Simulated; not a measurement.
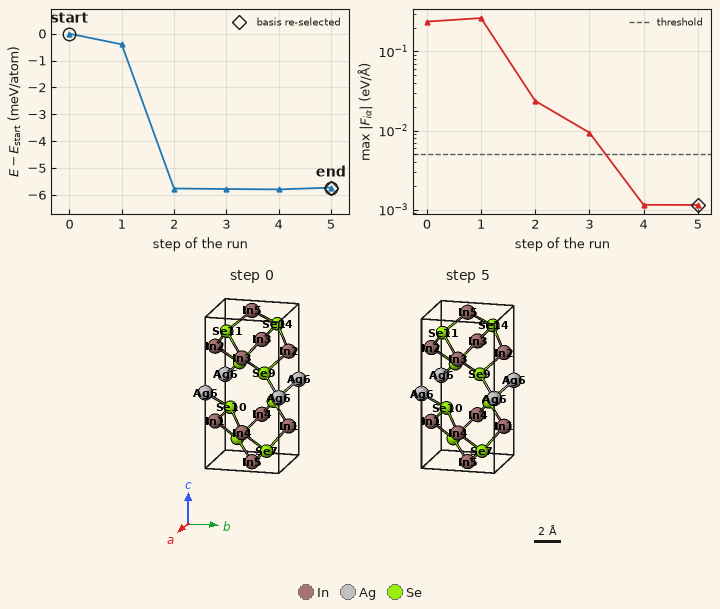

First and last geometry of a relaxation of crystalline In5AgSe8 (built on the database structure type), with the history of the run. The picture is a ball-and-stick view of the cell of the calculation, seen slightly off an axis.

Theory: DFT, r2SCAN, plane waves, PAW. Set-up: plane-wave cutoff 500 eV; k-point mesh 4 × 4 × 2; occupations fermi dirac; smearing width 0.02 eV; no spin polarisation; cell and atoms relaxed; force threshold 0.005 eV/Å.

Did the run converge, and what did it change?

It converged. The energy falls by 5.7 meV per atom in 4 accepted moves (5 points after the start). The largest force component goes from 0.24 to 0.0011 eV/Å. Pressure: −1.71 GPa at the start and 0.00 GPa at the end. The SCF was repeated once at an unchanged geometry on a basis and grid sized afresh for the cell, which shifted the energy by 0.1 meV per atom at most. The largest moves relative to the cell, 0.009 Å, are those of Se atoms. By element the largest moves are Se 0.009 Å, In 0.003 Å. Ag stays in place. The drawn cell changes as follows: a = b 5.900 → 5.839 Å (−1.0 %), c 12.113 → 11.959 Å (−1.3 %); the volume changes by −3.3 %. Near-neighbour distances that change, for instance: In–Se 2.597 → 2.566 Å, In–Se 2.647 → 2.616 Å, In–Se 2.699 → 2.668 Å, Ag–Se 2.681 → 2.660 Å. The space group stays P-42m (No. 111). Cost: 18 s on 1 × NVIDIA H100 80GB HBM3 with 2 threads of AMD EPYC 7R13 Processor (Zen 3), on a shared host, peak memory 1.4 GiB.

```json
{"step": "0", "E − E(0), meV/atom": "0.00", "largest force component, eV/Å": "0.2387", "pressure, GPa": "-1.71", "volume, Å³/atom": "30.118", "note": ""}
{"step": "1", "E − E(0), meV/atom": "-0.40", "largest force component, eV/Å": "0.2642", "pressure, GPa": "1.78", "volume, Å³/atom": "28.377", "note": ""}
{"step": "2", "E − E(0), meV/atom": "-5.76", "largest force component, eV/Å": "0.0237", "pressure, GPa": "-0.08", "volume, Å³/atom": "29.133", "note": ""}
{"step": "3", "E − E(0), meV/atom": "-5.78", "largest force component, eV/Å": "0.0094", "pressure, GPa": "-0.03", "volume, Å³/atom": "29.158", "note": ""}
{"step": "4", "E − E(0), meV/atom": "-5.80", "largest force component, eV/Å": "0.0011", "pressure, GPa": "0.00", "volume, Å³/atom": "29.120", "note": ""}
{"step": "5", "E − E(0), meV/atom": "-5.73", "largest force component, eV/Å": "0.0011", "pressure, GPa": "0.00", "volume, Å³/atom": "29.120", "note": "same geometry, new basis"}
```
